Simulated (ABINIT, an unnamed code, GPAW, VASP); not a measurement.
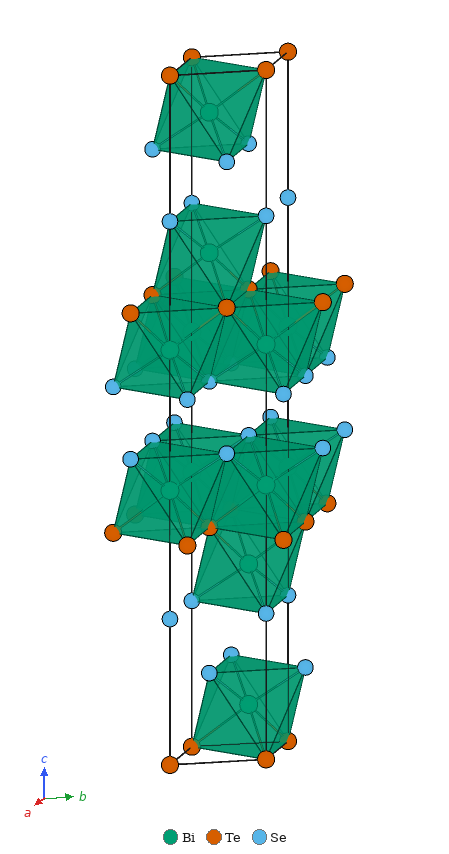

Bi₂TeSe₂, space group R-3m (No. 166), a = 4.183 Å, b = 4.183 Å, c = 29.137 Å, α = 90.00°, β = 90.00°, γ = 120.00°. The crystal in a polyhedral representation, seen slightly off an axis. The conventional unit cell is outlined; an atom on or near a face, edge or corner is repeated at each equivalent position. Some atoms of the next cells are drawn as well. The cell is a structure as deposited in the Crystallography Open Database.

One fixed geometry in four programs or potential sets. Alike in all runs: functional PBE; k mesh 7 × 7 × 7 on the run's cell of 5 atoms; occupations fermi-dirac, width 0.05 eV; no spin polarisation; no spin-orbit coupling.

```tsv
program	gap (eV)	pressure (GPa)
ABINIT (JTH PAW PBE v2.0)	?	?
GPAW (PAW data 1.2.1)	0.46	4.6
unnamed-code LAPW (all-electron)	0.49	4.7
VASP (PBE potentials, release 64 Bi_d, Te, Se)	0.49	4.7
```

Estimate the row of ABINIT (JTH PAW PBE v2.0).

Answer. A gap of 0.48 eV and a pressure of 4.7 GPa. The other rows span 0.46 to 0.49 eV and 4.6 to 4.7 GPa.

Gaps are the least found on the k-mesh; a mesh with odd divisions misses some points on the zone boundary, so where the band edges lie there the true gap is smaller. Plane-wave pressures hold the error of each finite cutoff.

Caveat: spin-orbit coupling is left out, which shifts the gaps of compounds of heavy elements.

Cost of the runs:

|  | ABINIT | GPAW | unnamed code | VASP |
| --- | --- | --- | --- | --- |
| wall time | – | – | 40 s | – |
| run on | 1 thread | 1 thread | 4 threads | 1 core |
| processor | Arm Neoverse V2 | Arm Neoverse V1 | Arm Neoverse V1 | Intel Xeon Platinum 8559C (Emerald Rapids) |
| launch command | `abinit run.abi > log 2>&1` | `OMP_NUM_THREADS=1 python run.py` | `dft run input.yaml --threads 4 --pin off --max-ram 12288MiB --backend cpu --events-out ev --progress --plain --runs-dir out` | `mpirun -np 1 vasp_std > vasp.out` |

Timed once on a host shared with other jobs, which can slow it. A run may also have computed things that aren't shown. The unnamed code was a development build.
